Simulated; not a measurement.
AlRu

Input

```
crystal:
  lattice:
    - [3.0041768543, -3.0041768543, -3.0041768543]
    - [3.0041768543, -3.0041768543, 3.0041768543]
    - [-3.0041768543, -6.0083537087, 0.0]
  atoms:
    - { symbol: Al, position: [0.6666666667, 0.6666666667, 0.3333333333] }
    - { symbol: Al, position: [0.5, 0.5, 1.0] }
    - { symbol: Al, position: [0.3333333333, 0.3333333333, 0.6666666667] }
    - { symbol: Al, position: [0.1666666667, 0.1666666667, 0.3333333333] }
    - { symbol: Al, position: [0.0, 0.0, 0.0] }
    - { symbol: Al, position: [0.8333333333, 0.8333333333, 0.6666666667] }
    - { symbol: Ru, position: [0.1666666667, 0.6666666667, 0.3333333333] }
    - { symbol: Ru, position: [0.0, 0.5, 0.0] }
    - { symbol: Ru, position: [0.8333333333, 0.3333333333, 0.6666666667] }
    - { symbol: Ru, position: [0.6666666667, 0.1666666667, 0.3333333333] }
    - { symbol: Ru, position: [0.5, 0.0, 1.0] }
    - { symbol: Ru, position: [0.3333333333, 0.8333333333, 0.6666666667] }
basis:
  ecutwfc: 420
kpoints:
  mp_grid: { grid: [8, 8, 6] }
hamiltonian:
  xc: pbe
scf:
  occupations: { method: gaussian, width: 0.1 }
output:
  forces: true
  stress: true
  eigenvalues: true
  write_density: true
  write_potential: true
  elf: true
  volumetric_format: npy
relax:
  adjacent_minimum: "off"
  f_tol: 0.015
  max_steps: 60
  cell: { stress_tol: 0.15 }
```

Run with:

```sh
dft run input.yaml --threads 2 --pin off --max-ram 5120MiB --backend cpu --events-out ev --progress --plain --runs-dir out
```

The fields are those of the run's last geometry, not of the input's.

Space group Pm-3m; a structure from a database of computed crystals, not necessarily the ambient phase; computed without spin polarisation.

Computed with an electronic-structure code, DFT PBE, scalar-relativistic, plane waves, PAW.

Predict the valence pseudo-density and electron localisation function between the atoms.

Answer. Al–Ru (2.60 Å): ρ at the midpoint is about 0.35 e/Å³; the ELF is about 0.40 at the midpoint.

Does the calculation make it a metal, or give it a gap?

Answer. It has no gap at the Fermi level in this calculation.

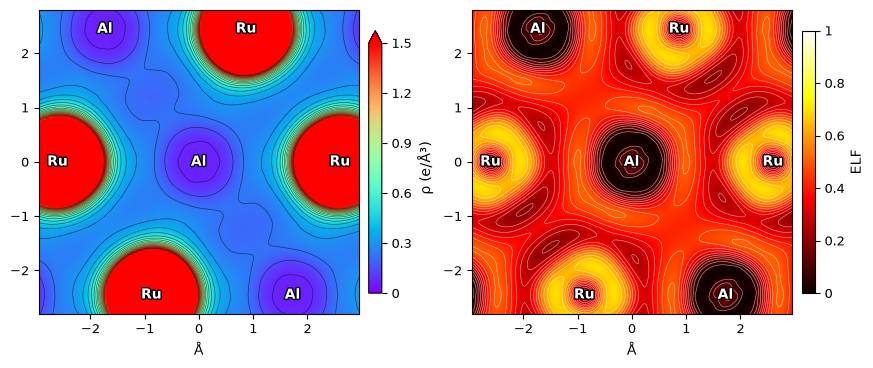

Computed valence pseudo-density and electron localisation function on the (001) plane of the calculation cell, in this order. 

Run time: the PBE cell relaxation behind this (12 atoms in its input) needed 41 s of wall time on 2 threads of AMD EPYC 9R45 (Zen 5), with a peak memory of 1.2 GiB. The host was shared, and the program was a development build.
